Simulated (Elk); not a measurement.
# Run report: Co, single-point calculation

System: Co (2 atoms in the cell).
Method: DFT, LDA (Perdew-Wang), all-electron APW+lo, Dirac cores, scalar-relativistic bands, spin-polarised (Elk 11.2.3 (patched build)).

The structure derives from an entry of the Crystallography Open Database. It belongs to a series of runs on one base structure; here: magnetic structure factors without spin-orbit coupling, Elk.

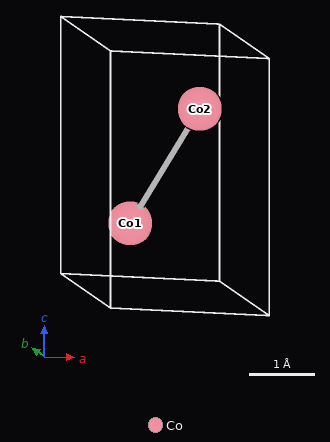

Figure 1. The input geometry (ball-and-stick view of the cell of the calculation, seen slightly off an axis; atoms are numbered from 1 in the order of the input). Near neighbours in the crystal (not all of them lie inside the picture): Co has 12 Co at 2.50 to 2.51 Å.

## The input (elk.in)
```
tasks
  0
  195
  196

xctype
  3

rgkmax
  7.5

gmaxvr
  14.0

lmaxapw
  9

lmaxo
  7

lmaxi
  2

nrmtscf
  1.5

nempty
  14

epspot
  1e-06

epsengy
  1e-05

maxscl
  160

lradstp
  4

swidth
  0.0029399

hmaxvr
  7.0

reducebf
  0.5

spinpol
  .true.

sppath
  './'

avec
  4.73829928489 0.00000000000 0.00000000000
  -2.36914964244 4.10348755135 0.00000000000
  0.00000000000 0.00000000000 7.69099635461

atoms
  1
  'Co.in'
  2
  0.333333333300 0.666666666700 0.250000000000   0.00000 0.00000 -0.50000
  0.666666666700 0.333333333300 0.750000000000   0.00000 0.00000 -0.50000

ngridk
  13 13 7
```

Run on 2 threads of Arm Neoverse V1, 24 GiB of memory available, shared host.

Launch command:
```bash
OMP_NUM_THREADS=2 elk
```

## Standard output
```
┌─────────────────────────────────┐
│ Elk code version 11.2.3 started │
└─────────────────────────────────┘

┌──────────────────┐
│ Current task : 0 │
└──────────────────┘

Info(findsymcrys): atomic basis shift (lattice) :
   0.000000000      0.5000000000       0.000000000
See GEOMETRY.OUT for new atomic positions

Warning(gndstate): core states of species 1 leak from the muffin-tin :   0.1595283223E-02

┌────────────────────┐
│ Current task : 195 │
└────────────────────┘

Info(sfacrho): density structure factors written to SFACRHO.OUT

 Energy window :   -1100000.000       1100000.000

┌────────────────────┐
│ Current task : 196 │
└────────────────────┘

Info(sfacmag): magnetic structure factors written to SFACMAG_j.OUT
 for magnetic components j =  1
 (this corresponds to the z-component of the magnetisation)

 Energy window :   -1100000.000       1100000.000

┌──────────────────┐
│ Elk code stopped │
└──────────────────┘
```

## INFO.OUT (set-up, first and last loops)
```
┌─────────────────────────┐
│ Elk code version 11.2.3 │
└─────────────────────────┘

All units are atomic (Hartree, Bohr, etc.)

┌─────────────────────────────────────────────────┐
│ Ground-state run starting from atomic densities │
└─────────────────────────────────────────────────┘

Lattice vectors :
   4.738299285       0.000000000       0.000000000
  -2.369149642       4.103487551       0.000000000
   0.000000000       0.000000000       7.690996355

Reciprocal lattice vectors :
   1.326042305      0.7655908820      -0.000000000
   0.000000000       1.531181764       0.000000000
   0.000000000      -0.000000000      0.8169533592

Unit cell volume      :    149.5402886
Brillouin zone volume :    1.658751737

Muffin-tin inner radius fraction :   0.1000000000E-01

Nuclei treated as point charges

Species : 1 (Co)
 parameters loaded from : Co.in
 name : cobalt
 nuclear charge    :   -27.00000000
 electronic charge :    27.00000000
 atomic mass :    107428.6517
 muffin-tin radius :    2.170000000
 number of radial points in muffin-tin :    749
 inner part over the whole radius :   0.9991511570E-02
 number on inner part of muffin-tin    :    533
 approximate nuclear radius :   0.7243775530E-04
 number of mesh points to nuclear radius :    266
 atomic positions (lattice), magnetic fields (Cartesian) :
  1 :   0.33333333  0.16666667  0.25000000    0.00000000  0.00000000 -0.50000000
  2 :  -0.33333333 -0.16666667 -0.25000000    0.00000000  0.00000000 -0.50000000

Total number of atoms per unit cell :    2
Total muffin-tin volume :    85.60473881
 ratio of muffin-tin to unit cell volume :   0.5724526790

Spin treatment :
 spin-polarised
 global magnetic field (Cartesian) :    0.000000000       0.000000000       0.000000000
 collinear magnetisation in z-direction

Number of Bravais lattice symmetries :   24
Number of crystal symmetries         :   24
Crystal has inversion symmetry
Real symmetric eigensolver will be used

k-point grid :     13    13     7
k-point offset :    0.000000000       0.000000000       0.000000000
k-point set is reduced with full crystal symmetry group
Total number of k-points :       84

Muffin-tin radius times maximum |G+k| :    7.500000000
 using average radius
Maximum |G+k| for APW functions       :    3.456221198
Maximum (1/2)|G+k|²                   :    5.972732485
Maximum |G| for potential and density :    14.00000000
Constant for pseudocharge density :    8
 order of it for each species :   15
 order of it for pair densities of each species (exact exchange by exxq0 0: 16) :   11
Radial integration step length :    4

G-vector grid sizes :     24    24    35
Number of G-vectors :     6947

Maximum angular momentum used for
 APW functions            :    9
 outer part of muffin-tin :    7
 inner part of muffin-tin :    2

Total nuclear charge    :   -54.00000000
Total core charge       :    24.00000000
Total valence charge    :    30.00000000
Total excess charge     :    0.000000000
Total electronic charge :    54.00000000

Effective Wigner radius, rₛ :   0.8711480090

Number of empty states         :     28
Total number of valence states :     88
Total number of core states    :     24

Third-order local-orbitals added for an l without core states : T
Total number of local-orbitals :     44

Exchange-correlation functional :      3     0     0
 Perdew-Wang/Ceperley-Alder, Phys. Rev. B 45, 13244 (1992)
 gradient requirement :    0
 local density approximation (LDA)

Smearing type :    3
 Fermi-Dirac
Smearing width :   0.2939900000E-02
Effective electronic temperature (K) :    928.3469954

Mixing type :    3
 Broyden mixing, J. Phys. A: Math. Gen. 17, L317 (1984)

Kohn-Sham potential initialised from atomic data

┌──────────────────────────────┐
│ Self-consistent loop started │
└──────────────────────────────┘

┌─────────────────┐
│ Loop number : 1 │
└─────────────────┘

Energies :
 Fermi                       :     0.23303581729544
 sum of occupied eigenvalues :     -1607.3199151798
 electron kinetic            :      2818.1771387965
 core electron kinetic       :      2550.5163347394
 Coulomb                     :     -5486.3755637677
 Coulomb potential           :     -4274.3375290835
 nuclear-nuclear             :     -499.77031386414
 electron-nuclear            :     -5717.7729321820
 Hartree                     :      731.16768227840
 Madelung                    :     -3349.2067992259
 xc potential                :     -150.92830233422
 xc effective B-field        :    -0.16217825224122
 external B-field            :      0.0000000000000
 exchange                    :     -109.70452711053
 correlation                 :     -4.6655394968570
 electron entropic           :    -0.14331202245668E-02
 total energy                :     -2782.5699246988
 (external B-field energy excluded from total)

Charges :
 core                        :    24.00000000
 valence                     :    30.00000000
 interstitial                :    2.745551746
 muffin-tins (core leakage)
  species : 1 (Co)
   atom 1                    :    25.62722413     (  0.1654914853E-02)
   atom 2                    :    25.62722413     (  0.1654914853E-02)
 total in muffin-tins        :    51.25444825
 total calculated charge     :    53.99587117
 total charge                :    54.00000000
 error                       :   0.4128829768E-02

Moments :
 interstitial                :  -0.1401767969
 muffin-tins
  species : 1 (Co)
   atom 1                    :    1.972482960
   atom 2                    :    1.972482960
 total in muffin-tins        :    3.944965921
 total moment                :    3.804789124

┌─────────────────┐
│ Loop number : 2 │
└─────────────────┘

Energies :
 Fermi                       :     0.23341970401111
 sum of occupied eigenvalues :     -1607.3195486585
 electron kinetic            :      2818.1704616678
 core electron kinetic       :      2550.4522348318
 Coulomb                     :     -5486.4970674889
 Coulomb potential           :     -4274.2841099844
 nuclear-nuclear             :     -499.77031386414
 electron-nuclear            :     -5718.0706748269
 Hartree                     :      731.34392120208
 Madelung                    :     -3349.3550124967
 xc potential                :     -150.97931189733
 xc effective B-field        :    -0.16174671055421
 external B-field            :      0.0000000000000
 exchange                    :     -109.71495126434
 correlation                 :     -4.6658748613603
 electron entropic           :    -0.14361568594730E-02
 total energy                :     -2782.7088681037
 (external B-field energy excluded from total)

Charges :
 core                        :    24.00000000
 valence                     :    30.00000000
 interstitial                :    2.740809050
 muffin-tins (core leakage)
  species : 1 (Co)
   atom 1                    :    25.62959548     (  0.1653156052E-02)
   atom 2                    :    25.62959548     (  0.1653156052E-02)
 total in muffin-tins        :    51.25919095
 total calculated charge     :    53.99587513
 total charge                :    54.00000000
 error                       :   0.4124872897E-02

Moments :
 interstitial                :  -0.1403785599
 muffin-tins
  species : 1 (Co)
   atom 1                    :    1.969657756
   atom 2                    :    1.969657756
 total in muffin-tins        :    3.939315512
 total moment                :    3.798936952

RMS change in Kohn-Sham potential (target) :   0.2974635441     (  0.1000000000E-05)
Absolute change in total energy (target)   :   0.1389434049     (  0.1000000000E-04)

[... loops left out ...]

┌──────────────────┐
│ Loop number : 24 │
└──────────────────┘

Energies :
 Fermi                       :     0.31527665827748
 sum of occupied eigenvalues :     -1602.8402670163
 electron kinetic            :      2821.9525814764
 core electron kinetic       :      2551.0964618163
 Coulomb                     :     -5489.6110484175
 Coulomb potential           :     -4273.0406130523
 nuclear-nuclear             :     -499.77031386414
 electron-nuclear            :     -5725.6146766907
 Hartree                     :      735.77394213731
 Madelung                    :     -3353.0907418914
 xc potential                :     -151.64132088084
 xc effective B-field        :    -0.11091460640365
 external B-field            :      0.0000000000000
 exchange                    :     -109.95577966356
 correlation                 :     -4.6771936272164
 electron entropic           :    -0.14764546559284E-02
 total energy                :     -2782.2929166866
 (external B-field energy excluded from total)

Charges :
 core                        :    24.00000000
 valence                     :    30.00000000
 interstitial                :    2.610174465
 muffin-tins (core leakage)
  species : 1 (Co)
   atom 1                    :    25.69491277     (  0.1595283226E-02)
   atom 2                    :    25.69491277     (  0.1595283226E-02)
 total in muffin-tins        :    51.38982553
 total calculated charge     :    53.99600423
 total charge                :    54.00000000
 error                       :   0.3995770492E-02

Moments :
 interstitial                :  -0.1085095847
 muffin-tins
  species : 1 (Co)
   atom 1                    :    1.645065803
   atom 2                    :    1.645065803
 total in muffin-tins        :    3.290131607
 total moment                :    3.181622022

RMS change in Kohn-Sham potential (target) :   0.3403183604E-07 (  0.1000000000E-05)
Absolute change in total energy (target)   :   0.4047193670E-05 (  0.1000000000E-04)

Convergence targets achieved

┌──────────────────┐
│ Loop number : 25 │
└──────────────────┘

Energies :
 Fermi                       :     0.31527665247677
 sum of occupied eigenvalues :     -1602.8402670590
 electron kinetic            :      2821.9525813907
 core electron kinetic       :      2551.0964618165
 Coulomb                     :     -5489.6110482358
 Coulomb potential           :     -4273.0406129890
 nuclear-nuclear             :     -499.77031386414
 electron-nuclear            :     -5725.6146764146
 Hartree                     :      735.77394204292
 Madelung                    :     -3353.0907417413
 xc potential                :     -151.64132099931
 xc effective B-field        :    -0.11091452473121
 external B-field            :      0.0000000000000
 exchange                    :     -109.95577961061
 correlation                 :     -4.6771936327249
 electron entropic           :    -0.14764551849717E-02
 total energy                :     -2782.2929165437
 (external B-field energy excluded from total)

Charges :
 core                        :    24.00000000
 valence                     :    30.00000000
 interstitial                :    2.610174449
 muffin-tins (core leakage)
  species : 1 (Co)
   atom 1                    :    25.69491278     (  0.1595283223E-02)
   atom 2                    :    25.69491278     (  0.1595283223E-02)
 total in muffin-tins        :    51.38982555
 total calculated charge     :    53.99600423
 total charge                :    54.00000000
 error                       :   0.3995770506E-02

Moments :
 interstitial                :  -0.1085089959
 muffin-tins
  species : 1 (Co)
   atom 1                    :    1.645065484
   atom 2                    :    1.645065484
 total in muffin-tins        :    3.290130968
 total moment                :    3.181621972

┌──────────────────────────────┐
│ Self-consistent loop stopped │
└──────────────────────────────┘

Warning : core states of species 1 leak from the muffin-tin :   0.1595283223E-02

Wrote STATE.OUT
```

## File LINENGY.OUT
```
Species : 1 (Co), atom : 1
 APW functions :
  l = 0, energy derivative = 0 :   0.1500000000
  l = 1, energy derivative = 0 :   0.1500000000
  l = 2, energy derivative = 0 :   0.1500000000
  l = 3, energy derivative = 0 :   0.1500000000
  l = 4, energy derivative = 0 :   0.1500000000
  l = 5, energy derivative = 0 :   0.1500000000
  l = 6, energy derivative = 0 :   0.1500000000
  l = 7, energy derivative = 0 :   0.1500000000
  l = 8, energy derivative = 0 :   0.1500000000
  l = 9, energy derivative = 0 :   0.1500000000
 local-orbital functions :
  l.o. = 1, l = 0, energy derivative = 0 :   0.1500000000
  l.o. = 1, l = 0, energy derivative = 1 :   0.1500000000
  l.o. = 2, l = 1, energy derivative = 0 :   0.1500000000
  l.o. = 2, l = 1, energy derivative = 1 :   0.1500000000
  l.o. = 3, l = 2, energy derivative = 0 :   0.1500000000
  l.o. = 3, l = 2, energy derivative = 1 :   0.1500000000
  l.o. = 4, l = 1, energy derivative = 0 :   0.1500000000
  l.o. = 4, l = 1, energy derivative = 0 :   -1.809330921
  l.o. = 5, l = 2, energy derivative = 0 :   0.1500000000
  l.o. = 5, l = 2, energy derivative = 0 :   0.3017735585
  l.o. = 6, l = 2, energy derivative = 0 :   0.1500000000
  l.o. = 6, l = 2, energy derivative = 1 :   0.1500000000
  l.o. = 6, l = 2, energy derivative = 2 :   0.1500000000

Species : 1 (Co), atom : 2
 APW functions :
  l = 0, energy derivative = 0 :   0.1500000000
  l = 1, energy derivative = 0 :   0.1500000000
  l = 2, energy derivative = 0 :   0.1500000000
  l = 3, energy derivative = 0 :   0.1500000000
  l = 4, energy derivative = 0 :   0.1500000000
  l = 5, energy derivative = 0 :   0.1500000000
  l = 6, energy derivative = 0 :   0.1500000000
  l = 7, energy derivative = 0 :   0.1500000000
  l = 8, energy derivative = 0 :   0.1500000000
  l = 9, energy derivative = 0 :   0.1500000000
 local-orbital functions :
  l.o. = 1, l = 0, energy derivative = 0 :   0.1500000000
  l.o. = 1, l = 0, energy derivative = 1 :   0.1500000000
  l.o. = 2, l = 1, energy derivative = 0 :   0.1500000000
  l.o. = 2, l = 1, energy derivative = 1 :   0.1500000000
  l.o. = 3, l = 2, energy derivative = 0 :   0.1500000000
  l.o. = 3, l = 2, energy derivative = 1 :   0.1500000000
  l.o. = 4, l = 1, energy derivative = 0 :   0.1500000000
  l.o. = 4, l = 1, energy derivative = 0 :   -1.809330921
  l.o. = 5, l = 2, energy derivative = 0 :   0.1500000000
  l.o. = 5, l = 2, energy derivative = 0 :   0.3017735585
  l.o. = 6, l = 2, energy derivative = 0 :   0.1500000000
  l.o. = 6, l = 2, energy derivative = 1 :   0.1500000000
  l.o. = 6, l = 2, energy derivative = 2 :   0.1500000000
```

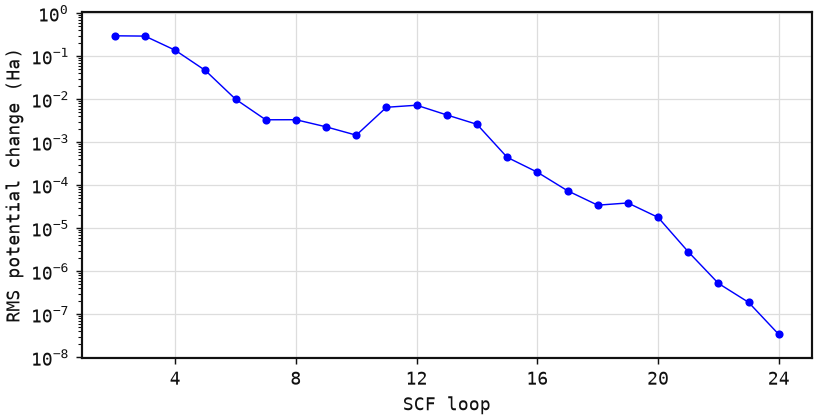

Figure 2. Convergence of the self-consistent field: RMS potential change against the SCF loop. The residual comes down, with one marked jump up, by a factor of about 4, at step 11.

## Results in brief

```json
{"quantity": "outcome", "value": "converged"}
{"quantity": "space group (tolerance 0.01 Å)", "value": "P6₃/mmc (194)"}
{"quantity": "total energy", "value": "−2782.292917 hartree"}
{"quantity": "Fermi energy", "value": "0.315277 hartree"}
{"quantity": "wall time", "value": "70 s (CPU time 2.3 min)"}
{"quantity": "peak memory", "value": "0.08 GiB"}
```

## Notes

The electronic state found may not be the lowest one. The program warns: core states of species 1 leak from the muffin-tin.
